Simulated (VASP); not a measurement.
## Geometry relaxation of TiO2 (part 4 of 4)

The same run, continued: TiO2 (C2/m, 12 atoms in the cell); Kohn-Sham DFT of a periodic cell, PBEsol, VASP PAW PBE potentials, recommended (VASP 6.6.1); cutoff 600 eV, 8×8×4 k-mesh, Gaussian smearing of 0.03 eV. The structure derives from a Materials Project entry. The run did not end well.

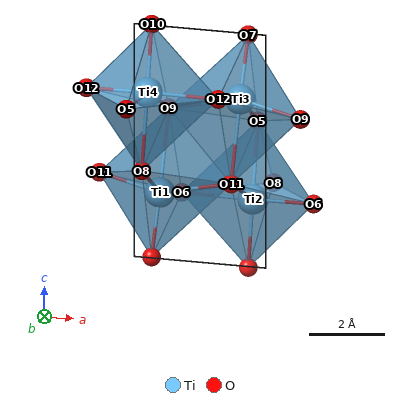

Fig. 1: The geometry at step 7 of the log (polyhedral view of the reduced cell, along the b axis; polyhedra are completed across the faces of the cell; atoms are numbered from 1 in the order of the input).

**CONTCAR**
```
TiO2
   1.00000000000000
     6.0852264937004783   -1.8664144135184293    0.0029149904387776
     6.0852264937004783    1.8664144135184293    0.0029149904387776
    -1.9039026265510957    0.0000000000000000    6.2481891027733187
  Ti              O
     4     8
Direct
     0.8047029315652200    0.8047029315652200    0.7156390248611484
     0.1007782488050852    0.1007782488050852    0.7089017044011966
     0.1952970684347802    0.1952970684347802    0.2843609751388516
     0.8992217511949148    0.8992217511949148    0.2910982955988035
     0.0584799614778323    0.0584799614778323    0.3705398553042291
     0.6381659121980804    0.6381659121980804    0.7059554812190644
     0.1331393370692593    0.1331393370692593    0.0039487823884379
     0.9415200385221676    0.9415200385221676    0.6294601446957709
     0.7364959388287465    0.7364959388287465    0.3487555804141722
     0.8668606629307407    0.8668606629307407    0.9960512176115620
     0.2635040611712534    0.2635040611712534    0.6512444195858277
     0.3618340878019198    0.3618340878019198    0.2940445187809358

  0.00000000E+00  0.00000000E+00  0.00000000E+00
  0.00000000E+00  0.00000000E+00  0.00000000E+00
  0.00000000E+00  0.00000000E+00  0.00000000E+00
  0.00000000E+00  0.00000000E+00  0.00000000E+00
  0.00000000E+00  0.00000000E+00  0.00000000E+00
  0.00000000E+00  0.00000000E+00  0.00000000E+00
  0.00000000E+00  0.00000000E+00  0.00000000E+00
  0.00000000E+00  0.00000000E+00  0.00000000E+00
  0.00000000E+00  0.00000000E+00  0.00000000E+00
  0.00000000E+00  0.00000000E+00  0.00000000E+00
  0.00000000E+00  0.00000000E+00  0.00000000E+00
  0.00000000E+00  0.00000000E+00  0.00000000E+00
```

**Trajectory as extended XYZ (Å, eV, eV/Å), 14 frames, from step=0 to step=13**
```
12
Lattice="6.1536 -1.8835 0.0000 6.1536 1.8835 0.0000 -1.9283 0.0000 6.3290" Properties=species:S:1:pos:R:3:forces:R:3 step=0 energy=-112.35113
Ti    8.5226    0.0000    4.5330   -0.0068   0.0000   0.0762
Ti   -0.1400    0.0000    4.4961    0.0441   0.0000   0.0217
Ti    1.8562    0.0000    1.7959    0.0068   0.0000  -0.0762
Ti   10.5189    0.0000    1.8329   -0.0441   0.0000  -0.0217
O     0.0047    0.0000    2.3416   -0.0216   0.0000   0.0242
O     6.4903    0.0000    4.4721    0.1252   0.0000   0.0021
O     1.6255    0.0000    0.0298    0.1163   0.0000   0.0245
O    10.3741    0.0000    3.9874    0.0216   0.0000  -0.0242
O     8.3943    0.0000    2.1993    0.0840   0.0000   0.0023
O     8.7534    0.0000    6.2992   -0.1163   0.0000  -0.0245
O     1.9846    0.0000    4.1297   -0.0840   0.0000  -0.0023
O     3.8886    0.0000    1.8569   -0.1252   0.0000  -0.0021
12
Lattice="6.0113 -1.8414 0.0005 6.0113 1.8414 0.0005 -1.8832 0.0000 6.1785" Properties=species:S:1:pos:R:3:forces:R:3 step=1 energy=-112.29764
Ti    8.3256    0.0000    4.4297   -0.0306   0.0000  -0.6877
Ti   -0.1343    0.0000    4.3903    0.2666   0.0000  -0.3012
Ti    1.8138    0.0000    1.7498    0.0306   0.0000   0.6877
Ti   10.2738    0.0000    1.7892   -0.2666   0.0000   0.3012
O     0.0038    0.0000    2.2871    0.1849   0.0000   0.0235
O     6.3465    0.0000    4.3665   -0.2497   0.0000  -0.0008
O     1.5934    0.0000    0.0304   -0.2067   0.0000  -0.4263
O    10.1356    0.0000    3.8924   -0.1849   0.0000  -0.0235
O     8.2044    0.0000    2.1479   -0.1649   0.0000   0.0638
O     8.5461    0.0000    6.1492    0.2067   0.0000   0.4263
O     1.9351    0.0000    4.0316    0.1649   0.0000  -0.0638
O     3.7929    0.0000    1.8130    0.2497   0.0000   0.0008
12
Lattice="6.0897 -1.8646 0.0002 6.0897 1.8646 0.0002 -1.9081 0.0000 6.2614" Properties=species:S:1:pos:R:3:forces:R:3 step=2 energy=-112.44361
Ti    8.4342    0.0000    4.4866   -0.0218   0.0000  -0.2410
Ti   -0.1375    0.0000    4.4486    0.1433   0.0000  -0.1151
Ti    1.8372    0.0000    1.7753    0.0218   0.0000   0.2410
Ti   10.4088    0.0000    1.8133   -0.1433   0.0000   0.1151
O     0.0043    0.0000    2.3171    0.0664   0.0000   0.0255
O     6.4257    0.0000    4.4247   -0.0291   0.0000   0.0011
O     1.6110    0.0000    0.0301   -0.0198   0.0000  -0.1603
O    10.2670    0.0000    3.9448   -0.0664   0.0000  -0.0255
O     8.3090    0.0000    2.1762   -0.0185   0.0000   0.0280
O     8.6603    0.0000    6.2318    0.0198   0.0000   0.1603
O     1.9624    0.0000    4.0856    0.0185   0.0000  -0.0280
O     3.8457    0.0000    1.8372    0.0291   0.0000  -0.0011
12
Lattice="6.0884 -1.8642 0.0002 6.0884 1.8642 0.0002 -1.9077 0.0000 6.2601" Properties=species:S:1:pos:R:3:forces:R:3 step=3 energy=-112.44360
Ti    8.4324    0.0000    4.4857   -0.0220   0.0000  -0.2475
Ti   -0.1374    0.0000    4.4476    0.1451   0.0000  -0.1180
Ti    1.8368    0.0000    1.7748    0.0220   0.0000   0.2475
Ti   10.4066    0.0000    1.8129   -0.1451   0.0000   0.1180
O     0.0043    0.0000    2.3166    0.0683   0.0000   0.0255
O     6.4244    0.0000    4.4237   -0.0325   0.0000   0.0010
O     1.6107    0.0000    0.0301   -0.0228   0.0000  -0.1647
O    10.2649    0.0000    3.9439   -0.0683   0.0000  -0.0255
O     8.3073    0.0000    2.1758   -0.0207   0.0000   0.0286
O     8.6585    0.0000    6.2305    0.0228   0.0000   0.1647
O     1.9619    0.0000    4.0848    0.0207   0.0000  -0.0286
O     3.8448    0.0000    1.8368    0.0325   0.0000  -0.0010
12
Lattice="6.0800 -1.8608 0.0040 6.0800 1.8608 0.0040 -1.9012 0.0000 6.2625" Properties=species:S:1:pos:R:3:forces:R:3 step=4 energy=-112.44271
Ti    8.4226    0.0000    4.4830    0.1073   0.0000   0.3246
Ti   -0.1282    0.0000    4.4451   -0.0282   0.0000   0.0872
Ti    1.8363    0.0000    1.7875   -0.1073   0.0000  -0.3246
Ti   10.3871    0.0000    1.8254    0.0282   0.0000  -0.0872
O     0.0086    0.0000    2.3191    0.0407   0.0000   0.0459
O     6.4171    0.0000    4.4303    0.0143   0.0000  -0.0524
O     1.6078    0.0000    0.0240    0.0515   0.0000   0.1756
O    10.2503    0.0000    3.9514   -0.0407   0.0000  -0.0459
O     8.2964    0.0000    2.1834   -0.0305   0.0000   0.1113
O     8.6511    0.0000    6.2465   -0.0515   0.0000  -0.1756
O     1.9625    0.0000    4.0871    0.0305   0.0000  -0.1113
O     3.8418    0.0000    1.8402   -0.0143   0.0000   0.0524
12
Lattice="6.0845 -1.8626 0.0020 6.0845 1.8626 0.0020 -1.9047 0.0000 6.2612" Properties=species:S:1:pos:R:3:forces:R:3 step=5 energy=-112.44645
Ti    8.4279    0.0000    4.4845    0.0386   0.0000   0.0231
Ti   -0.1332    0.0000    4.4465    0.0652   0.0000  -0.0231
Ti    1.8366    0.0000    1.7807   -0.0386   0.0000  -0.0231
Ti   10.3976    0.0000    1.8187   -0.0652   0.0000   0.0231
O     0.0063    0.0000    2.3178    0.0554   0.0000   0.0353
O     6.4210    0.0000    4.4268   -0.0106   0.0000  -0.0239
O     1.6093    0.0000    0.0273    0.0125   0.0000  -0.0011
O    10.2581    0.0000    3.9474   -0.0554   0.0000  -0.0353
O     8.3023    0.0000    2.1793   -0.0248   0.0000   0.0670
O     8.6551    0.0000    6.2379   -0.0125   0.0000   0.0011
O     1.9622    0.0000    4.0859    0.0248   0.0000  -0.0670
O     3.8434    0.0000    1.8384    0.0106   0.0000   0.0239
12
Lattice="6.0868 -1.8646 0.0036 6.0868 1.8646 0.0036 -1.9036 0.0000 6.2554" Properties=species:S:1:pos:R:3:forces:R:3 step=6 energy=-112.44788
Ti    8.4335    0.0000    4.4821    0.0127   0.0000   0.0118
Ti   -0.1284    0.0000    4.4410    0.0155   0.0000  -0.0445
Ti    1.8364    0.0000    1.7806   -0.0127   0.0000  -0.0118
Ti   10.3984    0.0000    1.8217   -0.0155   0.0000   0.0445
O     0.0095    0.0000    2.3174   -0.0308   0.0000   0.0107
O     6.4240    0.0000    4.4239    0.0045   0.0000  -0.0174
O     1.6103    0.0000    0.0265    0.0155   0.0000   0.0091
O    10.2604    0.0000    3.9453    0.0308   0.0000  -0.0107
O     8.3049    0.0000    2.1825   -0.0111   0.0000   0.0310
O     8.6597    0.0000    6.2363   -0.0155   0.0000  -0.0091
O     1.9651    0.0000    4.0802    0.0111   0.0000  -0.0310
O     3.8460    0.0000    1.8388   -0.0045   0.0000   0.0174
12
Lattice="6.0876 -1.8653 0.0042 6.0876 1.8653 0.0042 -1.9033 0.0000 6.2534" Properties=species:S:1:pos:R:3:forces:R:3 step=7 energy=-112.44797
Ti    8.4355    0.0000    4.4813    0.0031   0.0000   0.0077
Ti   -0.1268    0.0000    4.4391   -0.0001   0.0000  -0.0518
Ti    1.8364    0.0000    1.7805   -0.0031   0.0000  -0.0077
Ti   10.3987    0.0000    1.8228    0.0001   0.0000   0.0518
O     0.0107    0.0000    2.3173   -0.0606   0.0000   0.0024
O     6.4250    0.0000    4.4229    0.0095   0.0000  -0.0153
O     1.6106    0.0000    0.0262    0.0167   0.0000   0.0124
O    10.2612    0.0000    3.9446    0.0606   0.0000  -0.0024
O     8.3058    0.0000    2.1837   -0.0059   0.0000   0.0184
O     8.6612    0.0000    6.2357   -0.0167   0.0000  -0.0124
O     1.9661    0.0000    4.0782    0.0059   0.0000  -0.0184
O     3.8468    0.0000    1.8390   -0.0095   0.0000   0.0153
12
Lattice="6.0833 -1.8660 0.0043 6.0833 1.8660 0.0043 -1.9019 0.0000 6.2477" Properties=species:S:1:pos:R:3:forces:R:3 step=8 energy=-112.44847
Ti    8.4304    0.0000    4.4774   -0.0273   0.0000  -0.0088
Ti   -0.1251    0.0000    4.4322    0.0287   0.0000  -0.0156
Ti    1.8344    0.0000    1.7790    0.0273   0.0000   0.0088
Ti   10.3900    0.0000    1.8242   -0.0287   0.0000   0.0156
O     0.0093    0.0000    2.3159   -0.0351   0.0000  -0.0059
O     6.4208    0.0000    4.4180    0.0036   0.0000  -0.0121
O     1.6103    0.0000    0.0262    0.0102   0.0000  -0.0104
O    10.2555    0.0000    3.9405    0.0351   0.0000   0.0059
O     8.2993    0.0000    2.1837   -0.0140   0.0000   0.0016
O     8.6545    0.0000    6.2302   -0.0102   0.0000   0.0104
O     1.9655    0.0000    4.0726    0.0140   0.0000  -0.0016
O     3.8440    0.0000    1.8384   -0.0036   0.0000   0.0121
12
Lattice="6.0829 -1.8661 0.0043 6.0829 1.8661 0.0043 -1.9017 0.0000 6.2471" Properties=species:S:1:pos:R:3:forces:R:3 step=9 energy=-112.44847
Ti    8.4298    0.0000    4.4769   -0.0307   0.0000  -0.0110
Ti   -0.1250    0.0000    4.4314    0.0321   0.0000  -0.0117
Ti    1.8342    0.0000    1.7788    0.0307   0.0000   0.0110
Ti   10.3890    0.0000    1.8243   -0.0321   0.0000   0.0117
O     0.0092    0.0000    2.3157   -0.0327   0.0000  -0.0067
O     6.4203    0.0000    4.4175    0.0028   0.0000  -0.0118
O     1.6103    0.0000    0.0262    0.0094   0.0000  -0.0136
O    10.2549    0.0000    3.9400    0.0327   0.0000   0.0067
O     8.2986    0.0000    2.1837   -0.0146   0.0000  -0.0003
O     8.6537    0.0000    6.2296   -0.0094   0.0000   0.0136
O     1.9654    0.0000    4.0720    0.0146   0.0000   0.0003
O     3.8437    0.0000    1.8383   -0.0028   0.0000   0.0118
12
Lattice="6.0833 -1.8662 0.0038 6.0833 1.8662 0.0038 -1.9024 0.0000 6.2482" Properties=species:S:1:pos:R:3:forces:R:3 step=10 energy=-112.44867
Ti    8.4291    0.0000    4.4764    0.0124   0.0000   0.0384
Ti   -0.1232    0.0000    4.4301   -0.0006   0.0000   0.0151
Ti    1.8351    0.0000    1.7794   -0.0124   0.0000  -0.0384
Ti   10.3874    0.0000    1.8257    0.0006   0.0000  -0.0151
O     0.0069    0.0000    2.3162    0.0168   0.0000  -0.0147
O     6.4206    0.0000    4.4165    0.0191   0.0000  -0.0100
O     1.6113    0.0000    0.0255    0.0215   0.0000   0.0137
O    10.2574    0.0000    3.9396   -0.0168   0.0000   0.0147
O     8.2980    0.0000    2.1843   -0.0123   0.0000   0.0024
O     8.6530    0.0000    6.2303   -0.0215   0.0000  -0.0137
O     1.9662    0.0000    4.0715    0.0123   0.0000  -0.0024
O     3.8437    0.0000    1.8393   -0.0191   0.0000   0.0100
12
Lattice="6.0832 -1.8661 0.0039 6.0832 1.8661 0.0039 -1.9022 0.0000 6.2480" Properties=species:S:1:pos:R:3:forces:R:3 step=11 energy=-112.44868
Ti    8.4292    0.0000    4.4765    0.0054   0.0000   0.0296
Ti   -0.1235    0.0000    4.4304    0.0044   0.0000   0.0110
Ti    1.8350    0.0000    1.7793   -0.0054   0.0000  -0.0296
Ti   10.3877    0.0000    1.8254   -0.0044   0.0000  -0.0110
O     0.0073    0.0000    2.3161    0.0064   0.0000  -0.0131
O     6.4205    0.0000    4.4167    0.0157   0.0000  -0.0107
O     1.6111    0.0000    0.0256    0.0195   0.0000   0.0075
O    10.2569    0.0000    3.9397   -0.0064   0.0000   0.0131
O     8.2981    0.0000    2.1842   -0.0129   0.0000   0.0025
O     8.6531    0.0000    6.2302   -0.0195   0.0000  -0.0075
O     1.9661    0.0000    4.0716    0.0129   0.0000  -0.0025
O     3.8437    0.0000    1.8391   -0.0157   0.0000   0.0107
12
Lattice="6.0850 -1.8664 0.0030 6.0850 1.8664 0.0030 -1.9037 0.0000 6.2482" Properties=species:S:1:pos:R:3:forces:R:3 step=12 energy=-112.44879
Ti    8.4309    0.0000    4.4762    0.0164   0.0000  -0.0118
Ti   -0.1232    0.0000    4.4300   -0.0093   0.0000  -0.0100
Ti    1.8354    0.0000    1.7780   -0.0164   0.0000   0.0118
Ti   10.3895    0.0000    1.8242    0.0093   0.0000   0.0100
O     0.0064    0.0000    2.3156    0.0071   0.0000  -0.0170
O     6.4225    0.0000    4.4149    0.0159   0.0000  -0.0033
O     1.6127    0.0000    0.0255    0.0168   0.0000  -0.0167
O    10.2600    0.0000    3.9386   -0.0071   0.0000   0.0170
O     8.2994    0.0000    2.1835   -0.0047   0.0000  -0.0079
O     8.6536    0.0000    6.2287   -0.0168   0.0000   0.0167
O     1.9670    0.0000    4.0707    0.0047   0.0000   0.0079
O     3.8438    0.0000    1.8393   -0.0159   0.0000   0.0033
12
Lattice="6.0852 -1.8664 0.0029 6.0852 1.8664 0.0029 -1.9039 0.0000 6.2482" Properties=species:S:1:pos:R:3:forces:R:3 step=13 energy=-112.44879
Ti    8.4311    0.0000    4.4761    0.0180   0.0000  -0.0162
Ti   -0.1232    0.0000    4.4299   -0.0111   0.0000  -0.0119
Ti    1.8355    0.0000    1.7779   -0.0180   0.0000   0.0162
Ti   10.3897    0.0000    1.8241    0.0111   0.0000   0.0119
O     0.0063    0.0000    2.3155    0.0075   0.0000  -0.0174
O     6.4227    0.0000    4.4147    0.0156   0.0000  -0.0024
O     1.6128    0.0000    0.0254    0.0157   0.0000  -0.0194
O    10.2603    0.0000    3.9385   -0.0075   0.0000   0.0174
O     8.2995    0.0000    2.1834   -0.0036   0.0000  -0.0089
O     8.6537    0.0000    6.2286   -0.0157   0.0000   0.0194
O     1.9671    0.0000    4.0706    0.0036   0.0000   0.0089
O     3.8439    0.0000    1.8394   -0.0156   0.0000   0.0024
```

This output came from the following input.

**INCAR**
```
PREC = Accurate
ENCUT = 600
EDIFF = 1E-6
ISMEAR = 0
SIGMA = 0.03
LREAL = F
LASPH = T
NELM = 80
ALGO = Normal
ISIF = 3
LWAVE = F
LCHARG = F
GGA = PS
IBRION = 2
NSW = 90
EDIFFG = -0.01
KPAR = 4
```

**KPOINTS**
```
regular mesh
0
Gamma
  8 8 4
```

**POSCAR**
```
TiO2
1.0
    6.1535771931     -1.8834685000      0.0000000000
    6.1535771931      1.8834685000      0.0000000000
   -1.9283261078      0.0000000000      6.3289668713
Ti O
4 8
Direct
    0.8047140000      0.8047140000      0.7162380000
    0.0999290000      0.0999290000      0.7103980000
    0.1952860000      0.1952860000      0.2837620000
    0.9000710000      0.9000710000      0.2896020000
    0.0583525000      0.0583525000      0.3699790000
    0.6380690000      0.6380690000      0.7066030000
    0.1328115000      0.1328115000      0.0047090000
    0.9416475000      0.9416475000      0.6300210000
    0.7365115000      0.7365115000      0.3475000000
    0.8671885000      0.8671885000      0.9952910000
    0.2634885000      0.2634885000      0.6525000000
    0.3619310000      0.3619310000      0.2933970000
```

Launched with:
```bash
cat potpaw_PBE.64/Ti_sv/POTCAR potpaw_PBE.64/O/POTCAR > POTCAR
mpirun -np 4 vasp_std > vasp.out
```

**What the run reported**

- outcome: stopped at the time limit
- space group (tolerance 0.01 Å): C2/m (12)
- final volume: 141.95 Å³
- final cell: a = 6.365 Å, b = 6.365 Å, c = 6.532 Å, α = 106.15°, β = 106.15°, γ = 34.10°
- hardware: 4 threads of AMD EPYC (Zen 3), 192 GiB of memory available, shared host
- wall time: 51 min (CPU time 3.4 h)
- peak memory: 0.84 GiB

**What went wrong**

The run was cut off by its time limit, so the output is incomplete.
